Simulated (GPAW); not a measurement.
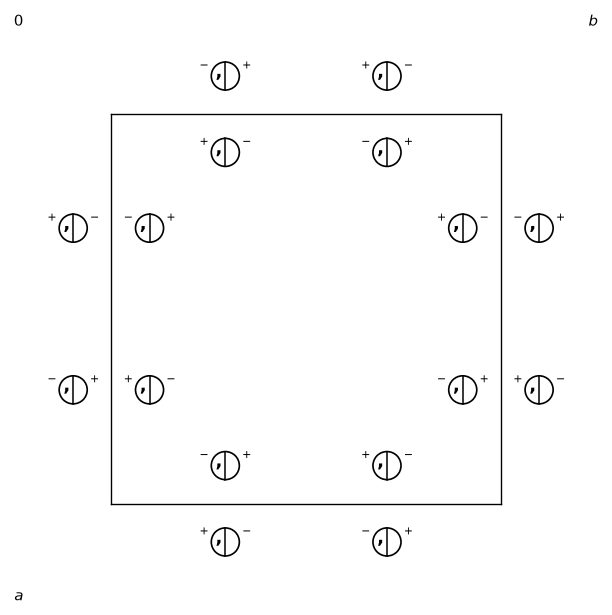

General positions of a space group, projected down c, computed from the operations of a computed or model structure of composition Ga2Cu.

A circle is a general position, a comma marks the mirror image, + and − with a fraction give the height (along the projection axis: ½+ is ½ plus the coordinate, − is its negative), and a split circle stands for two positions above each other.

> Give the Hermann–Mauguin symbol and number.

P4/mmm, No. 123; primitive tetragonal, point group 4/mmm, 16 general positions a cell.

> Write the general positions (in any order).

x, y, z; −x, −y, −z; −y, x, z; y, −x, −z; −x, −y, z; x, y, −z; y, −x, z; −y, x, −z; x, −y, −z; −x, y, z; −y, −x, −z; y, x, z; −x, y, −z; x, −y, z; y, x, −z; −y, −x, z

Timing: a run of the PBE single point behind this (3 atoms in its input) took 13 s of wall time on one thread of AMD EPYC 9R14 (Zen 4). The host was shared with other jobs, which can slow a run.
